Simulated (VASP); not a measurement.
## Energy of HfS2 along an even scaling of the cell

System: HfS2 (3 atoms in the cell).
Method: Kohn-Sham DFT of a periodic cell, PBE, VASP PAW PBE potentials, recommended, no spin polarisation (VASP 6.6.1).

The 7 runs differ only in the geometry, by an even scaling of the cell at fixed fractional positions. The structure derives from a Materials Project entry.

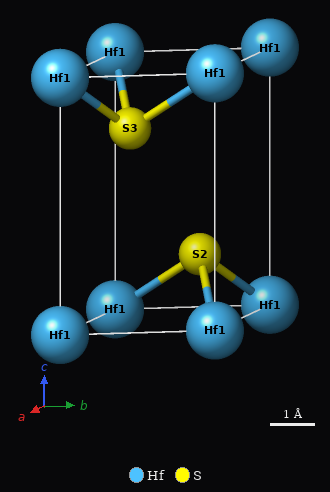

Figure 1. The structure of run 4 (ball-and-stick view of the cell of the calculation, seen slightly off an axis; atoms are numbered from 1 in the order of the input).

### INCAR of run 4
```
SYSTEM = HfS2
  ALGO = Normal
  EDIFF = 1E-7
  ENCUT = 520
  GGA = PE
  ISIF = 2
  ISMEAR = -1
  LASPH = .TRUE.
  LCHARG = .FALSE.
  LREAL = .FALSE.
  LWAVE = .FALSE.
  NBANDS = 18
  NELM = 60
  PREC = Accurate
  SIGMA = 0.05
```

### KPOINTS of run 4
```
k-points
0
G
  8 8 5
  0 0 0
```

### POSCAR of run 4
```
HfS2
1.0
    3.6396641800      0.0000000000      0.0000000000
   -1.8198320900      3.1520416411      0.0000000000
    0.0000000000      0.0000000000      6.0555624700
Hf S
1 2
Direct
    0.0000000000      0.0000000000      0.0000000000
    0.3333333333      0.6666666667      0.2360479500
    0.6666666667      0.3333333333      0.7639520500
```

Command:
```bash
cat potpaw_PBE.64/Hf_pv/POTCAR potpaw_PBE.64/S/POTCAR > POTCAR
mpirun -np 1 vasp_std > vasp.out
```

Lattice vectors (Å) and fractional positions of run 4:
```
   3.639664    0.000000    0.000000
  -1.819832    3.152042    0.000000
   0.000000    0.000000    6.055562
Hf  0.000000  0.000000  0.000000
S   0.333333  0.666667  0.236048
S   0.666667  0.333333  0.763952
```

Run 3 has the same physical settings and fractional positions; its lattice vectors (Å) are:
```
   3.615236    0.000000    0.000000
  -1.807618    3.130886    0.000000
   0.000000    0.000000    6.014920
```

### Results, with one run withheld

```csv
run,volume per atom (Å³),"free energy per atom, from the lowest run given (meV)",pressure (GPa),gap on the mesh (eV)
1,21.768,40.94,8.14,1.15
2,22.231,20.98,5.63,1.18
3,22.694,?,?,?
4,23.157,1.14,1.30,1.22
5,23.620,0.00,−0.56,1.24
6,24.084,3.99,−2.24,1.25
7,24.547,12.60,−3.76,1.27
```

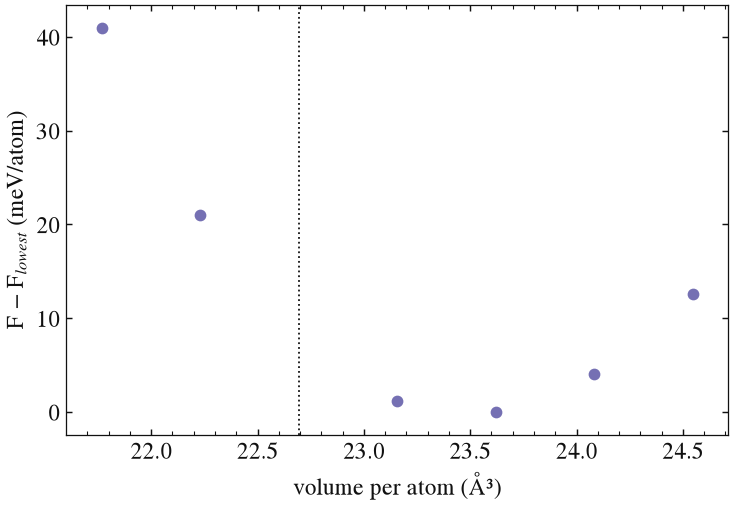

Figure 2. Free energy per atom of the runs given; the dotted line marks run 3.

Fit the runs given and predict run 3.

A cubic polynomial in V^(−2/3) (the Birch–Murnaghan form), fitted to the 6 runs given, misses them by under 0.01 meV per atom. With x = V^(−2/3) − 0.12294 Å⁻², it reads F = 0.81649 + 2059.2 x + 1.025e+06 x² + 3.0067e+05 x³ (meV per atom). At run 3 it gives 7.93 meV per atom, and the run itself gives 7.93. The slope of the fit gives a pressure −dF/dV of 3.40 GPa there, and the run prints 3.36 GPa. The fit has its minimum at 23.486 Å³ per atom, where V d²F/dV² gives 92.3 GPa. Cell shape and fractional positions are held, so this is the stiffness under even scaling; the relaxed bulk modulus wasn't computed and can be far lower in a crystal of layers, chains or molecules like this one. The gap on the mesh goes, without turning, from 1.15 eV in run 1 to 1.27 eV in run 7; run 3 has 1.20 eV. These are gaps of this functional on this mesh, which can miss the band edges; they aren't the measured gap.

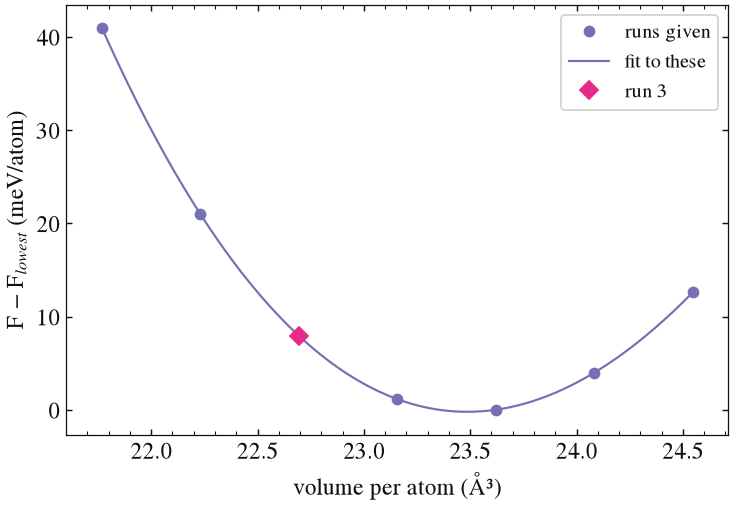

Figure 3. The fit and the withheld run.

### OSZICAR and lines of OUTCAR (run 3)
```
N       E                     dE             d eps       ncg     rms          rms(c)
DAV:   1     0.916724678171E+02    0.91672E+02   -0.10898E+04  1440   0.109E+03
DAV:   2    -0.190103138553E+02   -0.11068E+03   -0.10753E+03  1820   0.234E+02
DAV:   3    -0.245999363593E+02   -0.55896E+01   -0.55674E+01  1934   0.456E+01
DAV:   4    -0.246664446225E+02   -0.66508E-01   -0.66456E-01  1958   0.575E+00
DAV:   5    -0.246678052201E+02   -0.13606E-02   -0.13605E-02  1904   0.771E-01    0.513E+01
DAV:   6    -0.229880277911E+02    0.16798E+01   -0.41073E+00  1582   0.988E+00    0.374E+01
DAV:   7    -0.229613313031E+02    0.26696E-01   -0.17111E+00  1718   0.733E+00    0.348E+00
DAV:   8    -0.228918133764E+02    0.69518E-01   -0.31250E-01  1544   0.307E+00    0.187E+00
DAV:   9    -0.228891550400E+02    0.26583E-02   -0.27940E-02  1802   0.986E-01    0.762E-01
DAV:  10    -0.228892547987E+02   -0.99759E-04   -0.30472E-03  1648   0.284E-01    0.464E-01
DAV:  11    -0.228893277453E+02   -0.72947E-04   -0.13666E-04  1848   0.793E-02    0.807E-02
DAV:  12    -0.228893345140E+02   -0.67687E-05   -0.23334E-05  1736   0.270E-02    0.182E-02
DAV:  13    -0.228893371266E+02   -0.26126E-05   -0.50109E-06  1736   0.124E-02    0.619E-03
DAV:  14    -0.228893374373E+02   -0.31071E-06   -0.87309E-07  1872   0.529E-03    0.528E-03
DAV:  15    -0.228893374759E+02   -0.38647E-07   -0.12587E-08  1070   0.652E-04
   1 F= -.22889337E+02 E0= -.22889337E+02  d E =-.487122E-06
[... from OUTCAR:]
  free energy    TOTEN  =       -22.88933748 eV
  energy without entropy =      -22.88933699  energy(sigma->0) =      -22.88933723
 E-fermi :   3.6354     XC(G=0):  -9.5068     alpha+bet : -9.9317
  free  energy   TOTEN  =       -22.8893374759 eV
  energy  without entropy=      -22.8893369888  energy(sigma->0) =      -22.88933723
```

Notes: Spin–orbit coupling is left out, which matters for Hf.

Wall times with 3 atoms in the input: PBE single point, 27 s; PBE equation of state (6 runs), 31 to 51 s each. They ran on one MPI rank of Intel Xeon Platinum 8559C (Emerald Rapids). Each time covers all that its run computed. The hosts were shared, so the times are rough.
